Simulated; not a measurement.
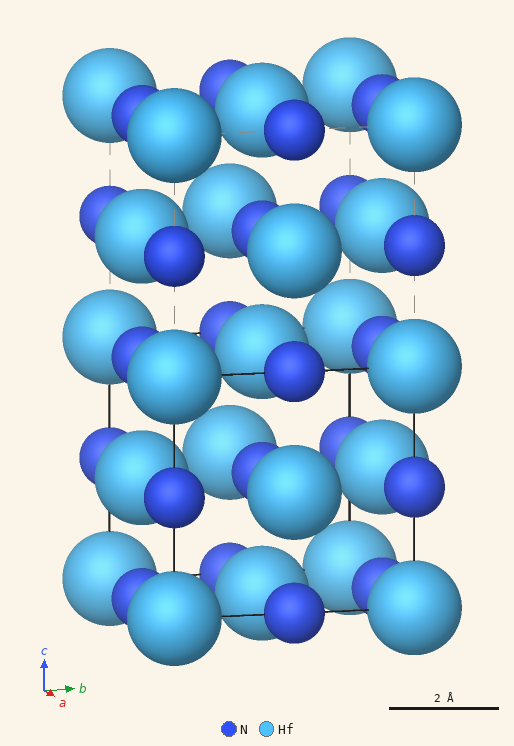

A spheres-only rendering, viewed slightly off an axis. The drawing covers 1×1×2 cells, and the solid lines enclose one drawn cell (a repeat of the simulation cell).

Characterise what is shown.

It has the composition HfN. Strictly the space group is I4/mmm (No. 139, within 0.01 Å). It is a distorted form of a face-centred cubic structure, space group Fm-3m (No. 225) within 0.25 Å: rock salt (NaCl type). One cell contains 4 Hf, 4 N, 8 atoms in all.

It goes back to a structure as deposited in the Crystallography Open Database. The cell was then strained or its atoms displaced on purpose. It was run through an electronic-structure code as a DFT input.

Time and hardware: the PBE single point behind this (2 atoms in its input) took 20 s of wall time on one thread of Arm Neoverse N1, with a peak memory of 0.46 GiB. The host was shared, so the time is rough. The program was a development build.
